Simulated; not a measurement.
Input file:

```
crystal:
  lattice:
    - [-3.9105245017, 0.0, 0.0]
    - [0.0, 3.9105245017, 3.9105245017]
    - [0.0, 3.9105245017, -3.9105245017]
  atoms:
    - { symbol: Ti, position: [0.0, 0.5, 0.5] }
    - { symbol: Ti, position: [0.0, 0.0, 0.0] }
    - { symbol: Al, position: [0.5, 0.7315881476, 0.7684118524] }
    - { symbol: Al, position: [0.5, 0.2684118524, 0.2315881476] }
    - { symbol: Al, position: [0.5, 0.7315881476, 0.2315881476] }
    - { symbol: Al, position: [0.5, 0.2684118524, 0.7684118524] }
    - { symbol: Al, position: [0.0, 0.5, 0.0] }
    - { symbol: Al, position: [0.0, 0.0, 0.5] }
basis:
  ecutwfc: 520.0
kpoints:
  mp_grid: { grid: [10, 8, 8] }
hamiltonian:
  xc: lda
  pseudopotentials: { kind: paw, paw: { folder: soft_1 } }
scf:
  occupations: { method: gaussian, width: 0.15 }
output:
  forces: true
  stress: true
  eigenvalues: true
  write_density: true
  write_potential: true
  elf: true
  volumetric_format: npy
```

Run with:

```sh
dft run input.yaml --threads 4 --pin off --max-ram 8192MiB --backend cpu --events-out ev --progress --plain --runs-dir out
```

Below, planes, directions and counts refer to the conventional cell (a = 5.53 Å, b = 5.53 Å, c = 3.91 Å, α = 90.00°, β = 90.00°, γ = 90.00°).

Space group P4/mmm; a cell that goes back to a database of computed crystals (as listed there, or changed since), not necessarily the ambient phase; not relaxed (largest force 1.4 eV/Å); computed without spin polarisation; PAW files of the earlier set (soft_1).

All numbers below come from DFT LDA, scalar-relativistic, plane waves, PAW.

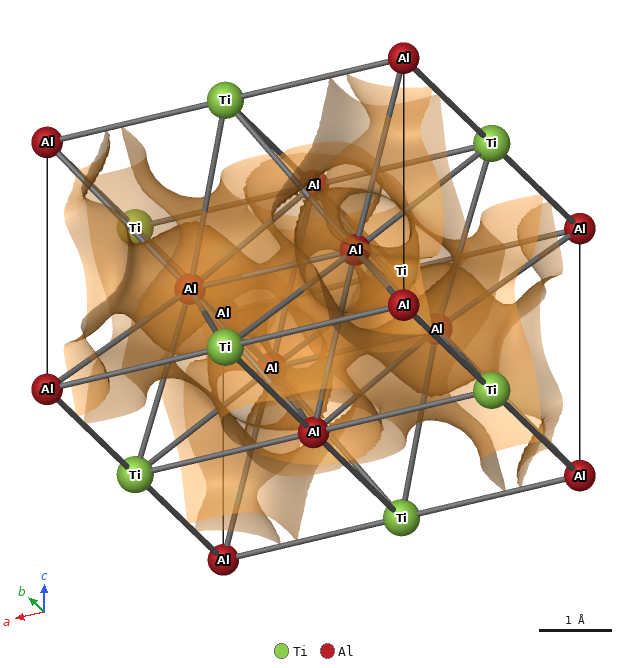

TiAl3. Isosurface of the ELF at 0.55 (orange), seen at an oblique angle. Only the valence region is drawn (cores and ρ < 0.01 e/Å³ removed). Sticks mark near contacts.

Core electrons are frozen (PAW), and the valence fields are smoothed inside the atomic spheres.

> Where are the electrons localised?

The ELF exceeds this value in one network that runs through the whole crystal, counted in one cell of 8 atoms. Any copies at cell faces, edges or corners count once. Profiles from the grid: Al–Al (2.56 Å): the ELF peaks at about 0.75 between the atoms. Ti–Al (2.77 Å): the ELF is about 0.35 at the midpoint.

> Does the calculation give a band gap?

It is metallic or semimetallic at this level of theory: no gap opens.

The LDA single point behind this (8 atoms in its input) took 17 s of wall time on 4 threads of Arm Neoverse N1, with a peak memory of 0.65 GiB. The host was shared, and the program was a development build.
